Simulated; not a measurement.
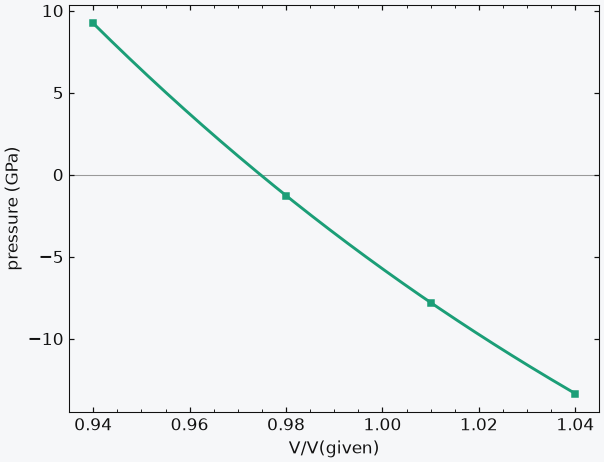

The figure shows the pressure against V/V(given).

How it was computed, with an electronic-structure code: periodic Kohn-Sham DFT of a crystal at fixed atoms, scaled to the stated factor times the given cell; pressure positive in compression. Level: LDA.

For which of these solids was it computed?
A. Li, Im-3m (No. 229), 21.4 Å³/atom
B. BAs, F-43m (No. 216), 13.6 Å³/atom
C. TiO₂, I4_1/amd (No. 141), 11.4 Å³/atom

Answer. C, TiO₂: pressure from −13.4 GPa to 9.2 GPa. The others give: BAs, pressure from −10.7 GPa to 5.3 GPa; Li, pressure from −2.009 GPa to −0.820 GPa.

For BAs, limits of the calculation: PAW files made with PBE.

For Li, limits of the calculation: PAW files made with PBE; the volumes run don't bracket the minimum of the energy, so any equilibrium value is extrapolated.

For TiO₂, limits of the calculation: the atomic fractions, and in a volume scan the shape, are frozen while scaling, which makes layered, chain and framework solids too stiff.

Timing: 22 timed runs behind this took 1 to 95 s of wall time each (median 3.1 s), on 1 to 2 threads of Arm Neoverse V1 or Intel Xeon 6975P-C (Granite Rapids). The hosts were shared with other jobs. The program was a development build.
